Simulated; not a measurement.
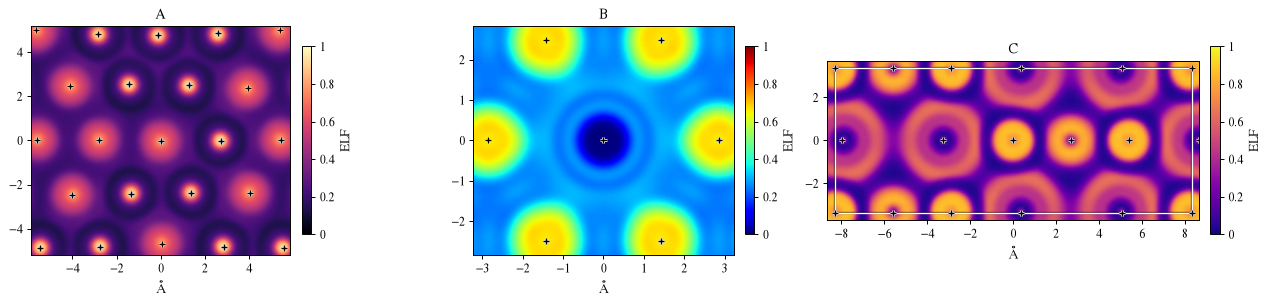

The electron localisation function of 3 systems, each on a plane through atoms (crosses mark nuclei in the plane).

Computed with DFT PBE, scalar-relativistic, plane waves, PAW.

System 1: Ca$_{4}$Bi$_{2}$O, the (110) plane of the conventional cell. Space group I4/mmm; a cell that goes back to a database of computed crystals (as listed there, or changed since), not necessarily the ambient phase.

```
CELL_PARAMETERS angstrom
4.76191 0.00000 0.00000
0.00000 4.76191 0.00000
0.00000 0.00000 16.62165
ATOMIC_POSITIONS crystal
Ca 0.00000 0.00000 0.33718
Ca 0.50000 0.50000 0.83718
Ca 0.00000 0.50000 0.00000
Ca 0.50000 0.00000 0.50000
Ca 0.50000 0.50000 0.16282
Ca 0.00000 0.00000 0.66282
Ca 0.50000 0.00000 0.00000
Ca 0.00000 0.50000 0.50000
Bi 0.00000 0.00000 0.14096
Bi 0.50000 0.50000 0.64096
Bi 0.50000 0.50000 0.35904
Bi 0.00000 0.00000 0.85904
O 0.50000 0.50000 0.00000
O 0.00000 0.00000 0.50000
```

System 2: SnPt$_{3}$, the (111) plane of the conventional cell. Space group Pm-3m.

```
Sn Pt
1.0
     4.06060    0.00000    0.00000
     0.00000    4.06060    0.00000
     0.00000    0.00000    4.06060
Sn Pt
1 3
Direct
  0.00000 0.00000 0.00000
  0.00000 0.50000 0.50000
  0.50000 0.00000 0.50000
  0.50000 0.50000 0.00000
```

System 3: CuAu, the (011) plane of the conventional cell. Space group C2; a generated structure, not necessarily the stable one; computed without spin polarisation.

```
CELL_PARAMETERS angstrom
-7.92916 7.69709 -0.00254
-0.00301 -0.00047 -7.93573
-0.01759 -7.71468 -0.00048
ATOMIC_POSITIONS crystal
Cu 0.75410 0.49697 0.00078
Cu 0.25410 0.99697 0.00078
Cu 0.00002 0.48913 0.99998
Cu 0.50002 0.98913 0.99998
Cu 0.75970 0.25381 0.76341
Cu 0.25970 0.75381 0.76341
Cu 0.99990 0.49434 0.49983
Cu 0.49990 0.99434 0.49983
Cu 0.24591 0.49698 0.99922
Cu 0.74591 0.99698 0.99922
Cu 0.00481 0.25944 0.76251
Cu 0.50481 0.75944 0.76251
Cu 0.99510 0.25952 0.23732
Cu 0.49510 0.75952 0.23732
Cu 0.24022 0.25373 0.23635
Cu 0.74022 0.75373 0.23635
Au 0.51121 0.23797 0.74921
Au 0.01121 0.73797 0.74921
Au 0.76040 0.49632 0.51263
Au 0.26040 0.99632 0.51263
Au 0.48873 0.23805 0.25068
Au 0.98873 0.73805 0.25068
Au 0.75850 0.25480 0.24744
Au 0.25850 0.75480 0.24744
Au 0.99994 0.02035 0.99997
Au 0.49994 0.52035 0.99997
Au 0.23955 0.49621 0.48726
Au 0.73955 0.99621 0.48726
Au 0.24140 0.25474 0.75247
Au 0.74140 0.75474 0.75247
Au 0.00000 0.00185 0.49999
Au 0.50000 0.50185 0.49999
```

**Which map belongs to which system?**

Panel A is system 3, CuAu: the plane holds Cu and Au. Cu–Cu (2.61 Å): the ELF is about 0.20 at the midpoint; no shared electron pair shows on this line. Panel B is system 2, SnPt$_{3}$: the plane holds Sn and Pt. Sn–Pt (2.87 Å): the ELF is about 0.30 at the midpoint: no shared electron pair shows on this line. Panel C is system 1, Ca$_{4}$Bi$_{2}$O: the plane holds Ca, Bi and O. Ca–Bi (3.26 Å): the ELF peaks at about 0.65 in the valence shell of Bi, 1.5 Å from its nucleus, and drops to about 0.10 between the two atoms.

Wall times: PBE cell relaxation (7 atoms), 33 s on 2 threads; PBE single point (2 runs, 4 to 16 atoms), 27 s to 2.4 min each on 1 to 4 threads. They ran on Intel Xeon 6975P-C (Granite Rapids) or Intel Xeon Platinum 8375C (Ice Lake). Launch command of the longest: `dft run input.yaml --threads 4 --pin off --max-ram 9216MiB --backend cpu --events-out ev --progress --plain --runs-dir out`. Each time covers all that its run computed. The hosts were shared with other jobs. The program was a development build.
